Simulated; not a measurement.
# ZrO2: Mo on a Zr site, part 3 of 4

What does Mo on a Zr site do to the electrons of ZrO2? The defect is relaxed in a supercell and its densities are compared with the perfect crystal's.

DFT PBE, scalar-relativistic, plane waves, PAW.

## Step 4: The neutral defect

Input file input.yaml:

```yaml
crystal:
  lattice:
    - [4.300938, -5.2023, 5.255159]
    - [-4.300938, -5.2023, -5.255159]
    - [5.996462, 5.2023, -5.255159]
  atoms:
    - { symbol: Mo, position: [0.1182445099, 0.8776381341, 0.0387042387], spin: 1.02 }
    - { symbol: Zr, position: [0.1171578235, 0.3737932365, 0.5331107738] }
    - { symbol: Zr, position: [0.6170508307, 0.3746942043, 0.0328710599] }
    - { symbol: Zr, position: [0.6168410902, 0.8741040558, 0.5329040832] }
    - { symbol: Zr, position: [0.5946768296, 0.5859725043, 0.7188361424] }
    - { symbol: Zr, position: [0.5869406031, 0.0818795463, 0.2141071657] }
    - { symbol: Zr, position: [0.0913811808, 0.0827962794, 0.7186165605] }
    - { symbol: Zr, position: [0.0902137856, 0.5852748489, 0.2162170433] }
    - { symbol: Zr, position: [0.3833830335, 0.1268088615, 0.4668495351] }
    - { symbol: Zr, position: [0.3819868001, 0.6272029648, 0.9659401582] }
    - { symbol: Zr, position: [0.8823798633, 0.6255703339, 0.4665163591] }
    - { symbol: Zr, position: [0.8826392839, 0.1244071408, 0.9654911436] }
    - { symbol: Zr, position: [0.9113725037, 0.4208947118, 0.785388971] }
    - { symbol: Zr, position: [0.9092144188, 0.9162456322, 0.2834691639] }
    - { symbol: Zr, position: [0.4083029064, 0.9155623628, 0.7830061682] }
    - { symbol: Zr, position: [0.408237006, 0.4157308116, 0.2826274448] }
    - { symbol: O, position: [0.3407910581, 0.8813444483, 0.9823026487], spin: 0.2 }
    - { symbol: O, position: [0.3465056356, 0.381661569, 0.4849064039] }
    - { symbol: O, position: [0.8459187457, 0.3829128336, 0.985149352] }
    - { symbol: O, position: [0.8451487985, 0.8826363445, 0.4843834478] }
    - { symbol: O, position: [0.1493288333, 0.8630039992, 0.2657842582], spin: 0.2 }
    - { symbol: O, position: [0.1472185897, 0.362594504, 0.7669842528] }
    - { symbol: O, position: [0.6450365533, 0.3596592875, 0.2638459136] }
    - { symbol: O, position: [0.6475298832, 0.8609300253, 0.7649216495] }
    - { symbol: O, position: [0.1541931881, 0.1180036278, 0.5159188904] }
    - { symbol: O, position: [0.155266761, 0.6278424121, 0.0185341511] }
    - { symbol: O, position: [0.6539478062, 0.6179676456, 0.5140254181] }
    - { symbol: O, position: [0.655162667, 0.1170125959, 0.0144828939] }
    - { symbol: O, position: [0.3490366272, 0.1361230269, 0.2313765523], spin: 0.2 }
    - { symbol: O, position: [0.3532790498, 0.6394591555, 0.7343140574] }
    - { symbol: O, position: [0.8534284034, 0.6401639145, 0.2352949816] }
    - { symbol: O, position: [0.8570992261, 0.1390174992, 0.7387259311] }
    - { symbol: O, position: [0.8718138456, 0.6647461513, 0.8638670599], spin: 0.2 }
    - { symbol: O, position: [0.8682309445, 0.1606182047, 0.3576739805] }
    - { symbol: O, position: [0.3687280657, 0.1620445077, 0.8625220161] }
    - { symbol: O, position: [0.3676296809, 0.6615151806, 0.3617813274] }
    - { symbol: O, position: [0.5490961634, 0.5062465761, 0.8877711336] }
    - { symbol: O, position: [0.551283064, 0.0080377325, 0.3891369906] }
    - { symbol: O, position: [0.054236948, 0.0010731543, 0.8913931651], spin: 0.2 }
    - { symbol: O, position: [0.0493829502, 0.5056775339, 0.3871694622] }
    - { symbol: O, position: [0.6343804693, 0.3401637236, 0.6390586081] }
    - { symbol: O, position: [0.6314984169, 0.8392758107, 0.1355456402] }
    - { symbol: O, position: [0.1316118758, 0.8389180318, 0.6359062883] }
    - { symbol: O, position: [0.1313195831, 0.3387094718, 0.1357958557] }
    - { symbol: O, position: [0.9498775783, 0.4925619239, 0.6101956265] }
    - { symbol: O, position: [0.9541082314, 0.9875986988, 0.1082800424], spin: 0.2 }
    - { symbol: O, position: [0.4512430342, 0.9950107972, 0.6124035334] }
    - { symbol: O, position: [0.4504264891, 0.4957052971, 0.1121708119] }
magnetization:
  spin_polarized: true
basis:
  ecutwfc: 420
  fft_grid_basis: typed
kpoints:
  mp_grid: { grid: [2, 2, 2] }
hamiltonian:
  xc: pbe
  pseudopotentials: { kind: paw }
scf:
  occupations: { method: gaussian, width: 0.05 }
output:
  forces: true
  stress: false
  eigenvalues: true
  bader: true
  write_density: true
  volumetric_format: npy
  populations: true
```

On the command line:

```
> dft run input.yaml --threads 4 --pin off --max-ram 10240MiB --backend cpu --events-out ev --progress --plain --runs-dir out
```

Output, cut to the lines that bear on the results:

```text
Warning: RAYON_NUM_THREADS=4 ignored (pool sized by the plan → 4); use --threads N
[...]
Pseudopotentials: kind: paw
Pseudopotential: Mo, paw, valence charge 14, recommended cutoff 420 eV (normal), Mo.paw
Pseudopotential: Zr, paw, valence charge 12, recommended cutoff 420 eV (normal), Zr.paw
Pseudopotential: O, paw, valence charge 6, recommended cutoff 420 eV (normal), O.paw
Functional definition: PBE
[...]
Crystal: 48 atoms, lattice volume = 563.039 Å³
[...]
    37      O     -1.2670     0.0005     0.0039
    38      O     -1.2006     0.0006     0.0456
    39      O     -1.2687     0.0004     0.0000
    40      O     -1.2696     0.0005     0.0020
    41      O     -1.2704     0.0005     0.0037
    42      O     -1.2637     0.0005     0.0005
    43      O     -1.2715     0.0005     0.0024
    44      O     -1.2652     0.0005     0.0029
    45      O     -1.2102     0.0006     0.0240
    46      O     -1.2696     0.0005     0.0018
    47      O     -1.2704     0.0004     0.0002
  estimated error of the sums over rays = 4.2e-4 e
```

Run time: 5.7 min. Hardware: 4 threads of Arm Neoverse N1, shared host; peak memory 3.8 GiB.

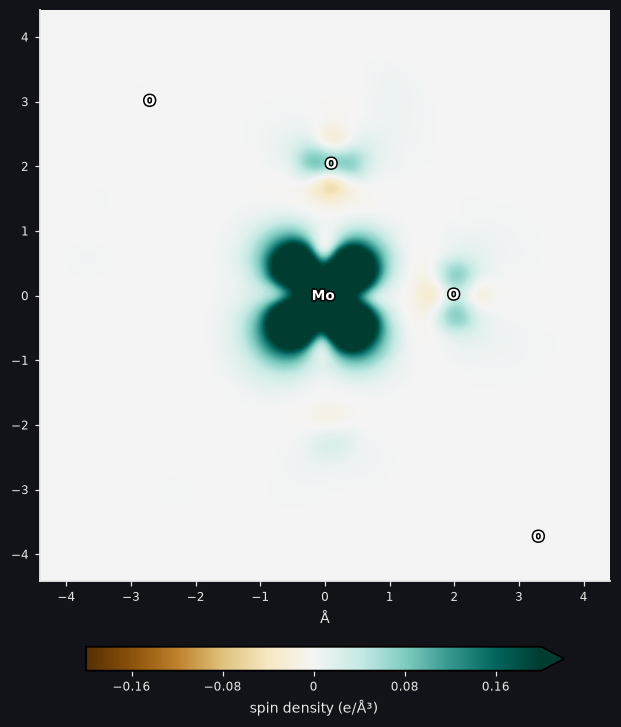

Spin density (up less down): a map on a plane through the defect site (centre) and two of its neighbours.

*What does the spin density show?*

- The supercell carries 2.0 μB.
- The unpaired spin is localised: about 95 % lies on the atoms within 3.2 Å of the site, which are 15 % of all atoms; mostly on the Mo atom at the site (70 %) and one O atom 2.0 Å from the site (under 10 %).

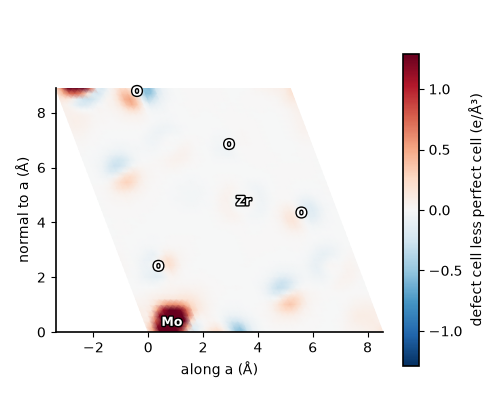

Density of the defect cell less that of the perfect one in a lattice plane of the grid's cell (edges 8.55 and 9.52 Å, at 0.874 of the third edge), which holds Mo and Zr and O; moved atoms show as pairs of gain and loss.

## Step 5: Energy-resolved densities of the defect cell

Input file input.yaml:

```yaml
crystal:
  lattice:
    - [4.300938, -5.2023, 5.255159]
    - [-4.300938, -5.2023, -5.255159]
    - [5.996462, 5.2023, -5.255159]
  atoms:
    - { symbol: Mo, position: [0.1182445099, 0.8776381341, 0.0387042387], spin: 1.02 }
    - { symbol: Zr, position: [0.1171578235, 0.3737932365, 0.5331107738] }
    - { symbol: Zr, position: [0.6170508307, 0.3746942043, 0.0328710599] }
    - { symbol: Zr, position: [0.6168410902, 0.8741040558, 0.5329040832] }
    - { symbol: Zr, position: [0.5946768296, 0.5859725043, 0.7188361424], spin: 0.01 }
    - { symbol: Zr, position: [0.5869406031, 0.0818795463, 0.2141071657] }
    - { symbol: Zr, position: [0.0913811808, 0.0827962794, 0.7186165605], spin: 0.01 }
    - { symbol: Zr, position: [0.0902137856, 0.5852748489, 0.2162170433] }
    - { symbol: Zr, position: [0.3833830335, 0.1268088615, 0.4668495351] }
    - { symbol: Zr, position: [0.3819868001, 0.6272029648, 0.9659401582] }
    - { symbol: Zr, position: [0.8823798633, 0.6255703339, 0.4665163591] }
    - { symbol: Zr, position: [0.8826392839, 0.1244071408, 0.9654911436] }
    - { symbol: Zr, position: [0.9113725037, 0.4208947118, 0.785388971], spin: 0.01 }
    - { symbol: Zr, position: [0.9092144188, 0.9162456322, 0.2834691639], spin: 0.01 }
    - { symbol: Zr, position: [0.4083029064, 0.9155623628, 0.7830061682] }
    - { symbol: Zr, position: [0.408237006, 0.4157308116, 0.2826274448] }
    - { symbol: O, position: [0.3407910581, 0.8813444483, 0.9823026487], spin: 0.02 }
    - { symbol: O, position: [0.3465056356, 0.381661569, 0.4849064039] }
    - { symbol: O, position: [0.8459187457, 0.3829128336, 0.985149352] }
    - { symbol: O, position: [0.8451487985, 0.8826363445, 0.4843834478] }
    - { symbol: O, position: [0.1493288333, 0.8630039992, 0.2657842582], spin: 0.02 }
    - { symbol: O, position: [0.1472185897, 0.362594504, 0.7669842528] }
    - { symbol: O, position: [0.6450365533, 0.3596592875, 0.2638459136] }
    - { symbol: O, position: [0.6475298832, 0.8609300253, 0.7649216495] }
    - { symbol: O, position: [0.1541931881, 0.1180036278, 0.5159188904] }
    - { symbol: O, position: [0.155266761, 0.6278424121, 0.0185341511] }
    - { symbol: O, position: [0.6539478062, 0.6179676456, 0.5140254181] }
    - { symbol: O, position: [0.655162667, 0.1170125959, 0.0144828939] }
    - { symbol: O, position: [0.3490366272, 0.1361230269, 0.2313765523], spin: 0.01 }
    - { symbol: O, position: [0.3532790498, 0.6394591555, 0.7343140574] }
    - { symbol: O, position: [0.8534284034, 0.6401639145, 0.2352949816] }
    - { symbol: O, position: [0.8570992261, 0.1390174992, 0.7387259311] }
    - { symbol: O, position: [0.8718138456, 0.6647461513, 0.8638670599], spin: 0.04 }
    - { symbol: O, position: [0.8682309445, 0.1606182047, 0.3576739805] }
    - { symbol: O, position: [0.3687280657, 0.1620445077, 0.8625220161] }
    - { symbol: O, position: [0.3676296809, 0.6615151806, 0.3617813274] }
    - { symbol: O, position: [0.5490961634, 0.5062465761, 0.8877711336] }
    - { symbol: O, position: [0.551283064, 0.0080377325, 0.3891369906] }
    - { symbol: O, position: [0.054236948, 0.0010731543, 0.8913931651], spin: 0.02 }
    - { symbol: O, position: [0.0493829502, 0.5056775339, 0.3871694622] }
    - { symbol: O, position: [0.6343804693, 0.3401637236, 0.6390586081] }
    - { symbol: O, position: [0.6314984169, 0.8392758107, 0.1355456402] }
    - { symbol: O, position: [0.1316118758, 0.8389180318, 0.6359062883] }
    - { symbol: O, position: [0.1313195831, 0.3387094718, 0.1357958557] }
    - { symbol: O, position: [0.9498775783, 0.4925619239, 0.6101956265] }
    - { symbol: O, position: [0.9541082314, 0.9875986988, 0.1082800424], spin: 0.01 }
    - { symbol: O, position: [0.4512430342, 0.9950107972, 0.6124035334] }
    - { symbol: O, position: [0.4504264891, 0.4957052971, 0.1121708119] }
magnetization:
  spin_polarized: true
basis:
  ecutwfc: 420
  fft_grid_basis: typed
kpoints:
  mp_grid: { grid: [2, 2, 2] }
hamiltonian:
  xc: pbe
  pseudopotentials: { kind: paw }
scf:
  occupations: { method: gaussian, width: 0.05 }
  n_extra_bands: 18
output:
  forces: true
  stress: false
  eigenvalues: true
  bader: false
  write_density: false
  volumetric_format: npy
  populations: true
  band_densities:
    - { e_range: [-1.21, -0.6] }
    - { e_range: [0.6, 1.21] }
    - { e_range: [-0.84, -0.58] }
  dos:
    e_range: [-30, 8]
    de: 0.02
    method: { smearing: { sigma: 0.03, scheme: gaussian } }
    projected: { site_lists: { Mo: [Mo], O: [O], Zr: [Zr] } }
checkpoint:
  read: start.run
  write: ck
  compress: false
  write_wavefunctions: false
  write_every: 100000
```

On the command line:

```
> dft run input.yaml --threads 4 --pin off --max-ram 10240MiB --backend cpu --events-out ev --progress --plain --runs-dir out
```

Output, cut to the lines that bear on the results:

```text
Warning: the band count 211 (scf.n_extra_bands) hosts the net moment |M| = 1.1800 μB (N_el = 386) but caps the reachable moment at 2·n_bands − N_el = 36.0000 μB, below the 242 bands that the automatic rule leaves for it — a moment growing past the seed, or the majority channel's smearing [...]
Warning: checkpoint.read: spin seed differs: saved f0ebdd8e7de2…, current 45fb03041e39…; the loaded state replaces the seed-built initial guess (but the starting_ns of a DFT+U solve that opens without the state's occupation matrices), so the run may converge into the producing seed's [...]
Warning: RAYON_NUM_THREADS=4 ignored (pool sized by the plan → 4); use --threads N
[...]
    36      O      6.6428     0.0020
    37      O      6.6410     0.0025
    38      O      6.6394     0.0311
    39      O      6.6449    -0.0002
    40      O      6.6437     0.0011
    41      O      6.6426     0.0025
    42      O      6.6366    -0.0004
    43      O      6.6472     0.0020
    44      O      6.6377     0.0022
    45      O      6.6349     0.0122
    46      O      6.6448     0.0016
    47      O      6.6470    -0.0001
  spilling = 0.004210 (of n_electrons = 386.000000)
--- Band densities, each state counted as filled ---
  window                                       electrons  max residual (eV)  cut levels
  e_range: [-1.21, -0.6]             2.000000 + 0.000000             2.8e-6           0
  e_range: [0.6, 1.21]               2.125000 + 3.500000             1.7e-6           0
  e_range: [-0.84, -0.58]            2.000000 + 0.000000             2.8e-6           0
```

Run time: 6 min. Hardware: 4 threads of Arm Neoverse N1, shared host; peak memory 3.6 GiB.

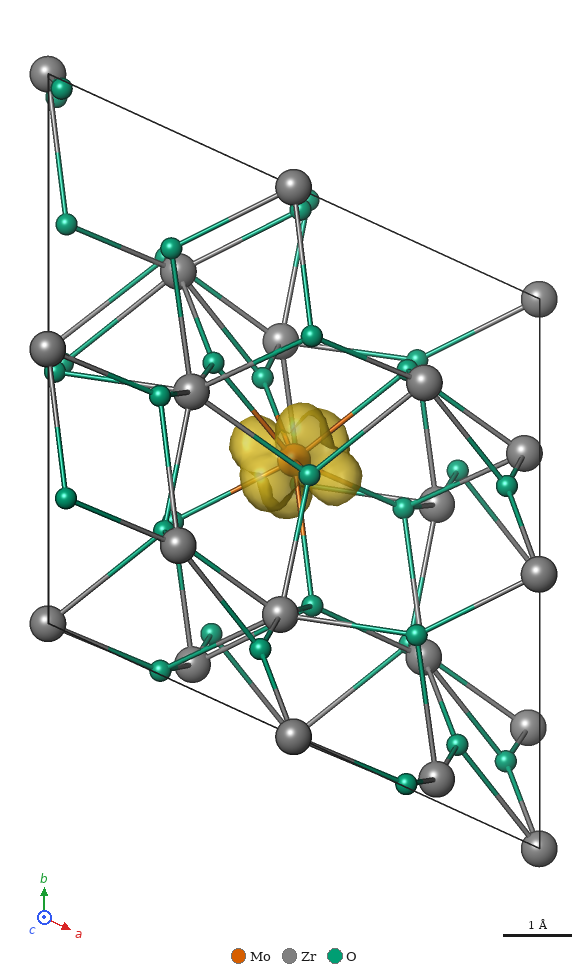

Density of the Kohn–Sham states between −0.84 and −0.58 eV from the Fermi level, scaled to one electron: yellow surface at 0.1 1/Å³, in the supercell (defect at the centre) seen along the c axis.

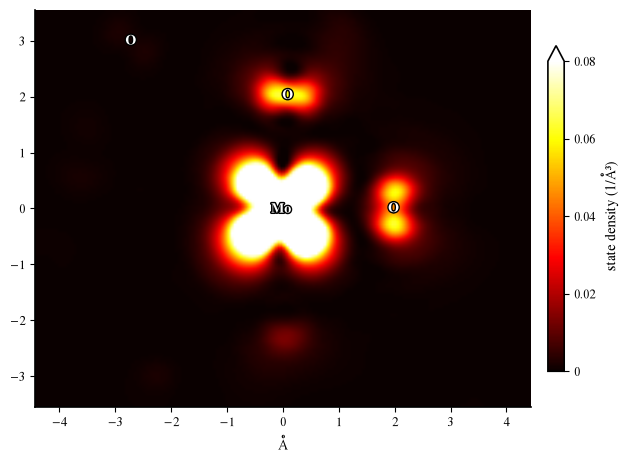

Also shown: a map on a plane through the defect site (centre) and two of its neighbours.

*Is this a localised defect state, and where does it sit?*

- The state is localised: about 90 % lies on the atoms within 3.2 Å of the site, which are 15 % of all atoms; mostly on the Mo atom at the site (60 %), one O atom 2.0 Å from the site (under 10 %) and one O atom 2.0 Å from the site (under 10 %).
- Its character is Mo 4d (70 %) and O 2p (25 %).
- The window holds 2 spin-orbitals, filled, all of one spin.
- The perfect supercell's gap is 3.7 eV at this level.

(Part 3 of 4 ends here.)
